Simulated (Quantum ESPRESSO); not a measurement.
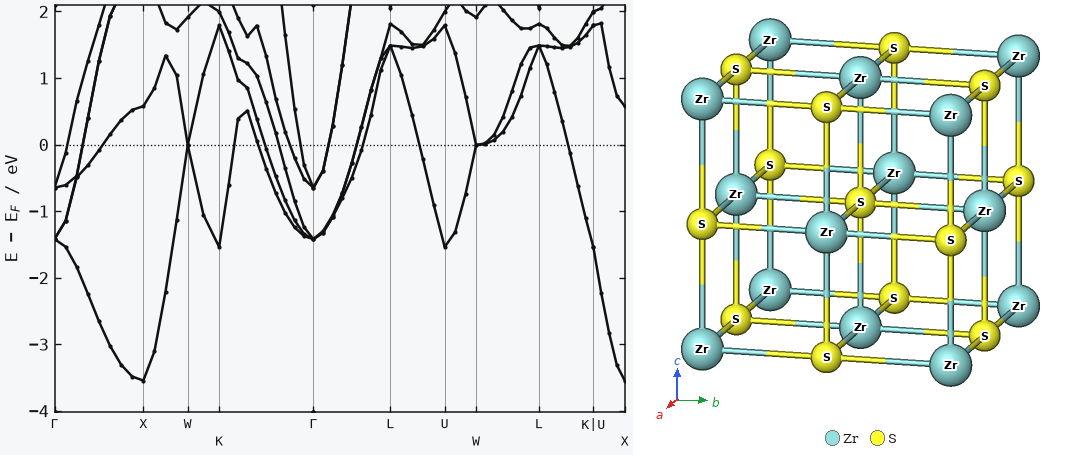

Band structure, beside the structure. Energies are counted from the Fermi level. The path has few k points, so lines between them are rough.

Calculation on rocksalt ZrS, space group Fm-3m, 2 atoms in the primitive cell; cubic a = 5.250 Å.

Computed with Quantum ESPRESSO 7.5: r2SCAN, SG15 PBE 1.2, no spin polarisation, no spin-orbit coupling, 7×7×7 k mesh, 898 eV cutoff, Fermi-Dirac smearing of 0.05 eV.

> Does this material conduct, going by its bands?

A metal: bands cross the Fermi level along this path.

The k mesh is coarse. The potentials were made for another functional. Bands are joined in order of energy, so crossings between the computed points show as kinks or gaps.

Time and hardware: the r2SCAN band structure behind this (2 atoms in its input) took 3.3 min of wall time on 2 MPI ranks of Arm Neoverse V2. The host was shared with other jobs, which can slow a run.
